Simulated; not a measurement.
A periodic structure is given below.

```cif
data_structure
_symmetry_space_group_name_H-M 'P 1'
_symmetry_Int_Tables_number 1
_cell_length_a 3.8590
_cell_length_b 3.8590
_cell_length_c 9.3320
_cell_angle_alpha 90.000
_cell_angle_beta 90.000
_cell_angle_gamma 90.000
_cell_volume 138.97
loop_
_atom_site_label
_atom_site_type_symbol
_atom_site_fract_x
_atom_site_fract_y
_atom_site_fract_z
_atom_site_occupancy
Y1 Y 0.00000 0.00000 0.00000 1
Ni1 Ni 0.00000 0.50000 0.25000 1
Ni2 Ni 0.50000 0.00000 0.25000 1
P1 P 0.00000 0.00000 0.37500 1
P2 P 0.50000 0.50000 0.12500 1
Y2 Y 0.50000 0.50000 0.50000 1
Ni3 Ni 0.50000 0.00000 0.75000 1
Ni4 Ni 0.00000 0.50000 0.75000 1
P3 P 0.50000 0.50000 0.87500 1
P4 P 0.00000 0.00000 0.62500 1
```

Say what kind of structure these coordinates give.

Answer. The solid is YNi$_{2}$P$_{2}$. Symmetry: I4/mmm (No. 139), body-centred tetragonal lattice. Type of structure: ThCr₂Si₂ type. One cell contains 2 Y, 4 Ni, 4 P, 10 atoms in all. Around each Y lie ten P and eight Ni (2.97 to 3.50 Å to P, 3.03 Å to Ni). Around each P lie five Y, four Ni and one P (2.97 to 3.50 Å to Y, 2.25 Å to Ni, 2.33 Å to P). The bonds build a three-dimensional framework.

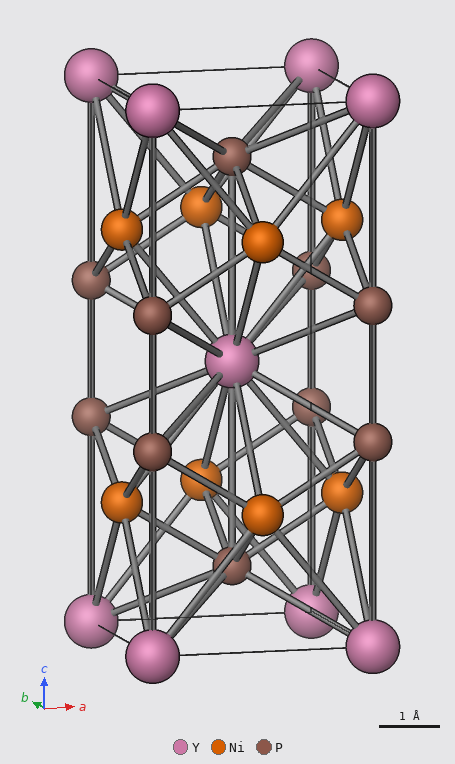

A ball-and-stick rendering, viewed slightly off an axis. The lines enclose the conventional unit cell; boundary atoms appear with their images.

Provenance: a structure as deposited in the Crystallography Open Database. Earlier steps of the study may have refined or changed the cell and positions. It was the input of a calculation with the program.

Time and hardware: the PBE single point behind this (5 atoms in its input) needed 3.3 min of wall time on one thread of Arm Neoverse V1, with a peak memory of 1 GiB. Launch command: `dft run input.yaml --threads 1 --pin off --max-ram 2560MiB --backend cpu --events-out ev --progress --plain --runs-dir out`. The host was shared, so the time is rough. The program was a development build.
